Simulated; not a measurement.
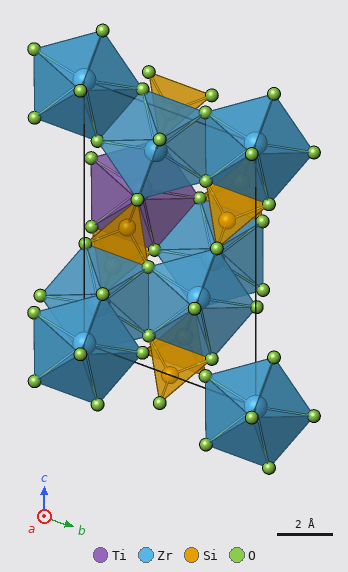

A defect cell of composition Zr$_{5}$TiSi$_{6}$O$_{24}$, before the relaxation. A polyhedral model of the cell of the calculation, seen along the a axis.

These are results of an electronic-structure code, DFT PBE, scalar-relativistic, plane waves, PAW, not measurements.

Set-up: plane-wave cutoff 420 eV; k-point mesh 2 × 2 × 2; occupations gaussian; smearing width 0.02 eV; no spin polarisation; atoms relaxed in a fixed cell; force threshold 0.03 eV/Å; at most 40 steps.

```xyz
36
Lattice="0.0000 6.6775 0.0000 -6.6775 0.0000 0.0000 3.3388 -3.3388 9.0352" Properties=species:S:1:pos:R:3 pbc="T T T"
Ti    0.0000    0.0000    6.0235
Zr    0.0000    0.0000    0.0000
Zr   -3.3388    3.3388    3.0117
Zr    0.0000    3.3388    1.5059
Zr   -3.3388    0.0000    4.5176
Zr    0.0000    3.3388    7.5293
Si   -3.3388    3.3388    0.0000
Si    0.0000    0.0000    3.0117
Si   -3.3388    3.3388    6.0235
Si   -3.3388    0.0000    1.5059
Si    0.0000    3.3388    4.5176
Si   -3.3388    0.0000    7.5293
O     0.0000   -1.2271    7.9490
O     0.0000    5.4505    1.9255
O    -3.3388    2.1117    4.9372
O    -2.1117    0.0000    0.4196
O     1.2271    3.3388    3.4314
O    -2.1117    0.0000    6.4431
O    -4.5658    0.0000    0.4196
O    -1.2271    3.3388    3.4314
O     2.1117    0.0000    6.4431
O     0.0000    1.2271    1.9255
O    -3.3388    4.5658    4.9372
O     0.0000    1.2271    7.9490
O    -4.5658    3.3388    1.0862
O    -1.2271    0.0000    4.0980
O     2.1117    3.3388    7.1097
O    -3.3388    1.2271    2.5921
O     0.0000    4.5658    5.6039
O    -3.3388    1.2271    8.6156
O    -3.3388    5.4505    2.5921
O     0.0000    2.1117    5.6039
O    -3.3388   -1.2271    8.6156
O     1.2271    0.0000    4.0980
O    -2.1117    3.3388    7.1097
O    -2.1117    3.3388    1.0862
```

### What does the optimiser find from here?

The largest moves, 0.075 Å, are those of O13, O24, O26 and O34. O13 goes along [0 −1 −2]. Largest moves by element: O 0.075 Å, Si 0.044 Å, Zr 0.025 Å. Ti stays in place. The cell stays as it was. Near-neighbour distances that change, for instance: Ti1–O13 2.283 → 2.212 Å, Ti1–O18 2.153 → 2.128 Å, Zr2–O14 2.283 → 2.300 Å, Si11–O29 1.639 → 1.654 Å. Bond angles that change, for instance: Zr6–O13–Si7 149.7° → 147.2°, O26–Si8–O34 97.0° → 94.5°. The energy falls by 0.158 eV per cell of the calculation in 4 geometry steps. The largest force component goes from 1 to 0.012 eV/Å.

The end point in the same view:

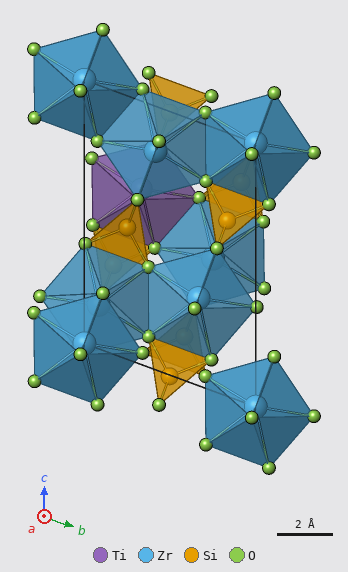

Limits of the set-up: the periodic images lie only 6.7 Å apart, so the values are limited by the cell's size.

The PBE relaxation behind this (36 atoms in its input) took 16 s on 8 threads of Arm Neoverse V1, with a peak memory of 1.5 GiB. Command: `dft run input.yaml --threads 8 --pin off --max-ram 16384MiB --backend cpu --events-out ev --progress --plain --runs-dir out`. The host was shared with other jobs. The program was a development build.
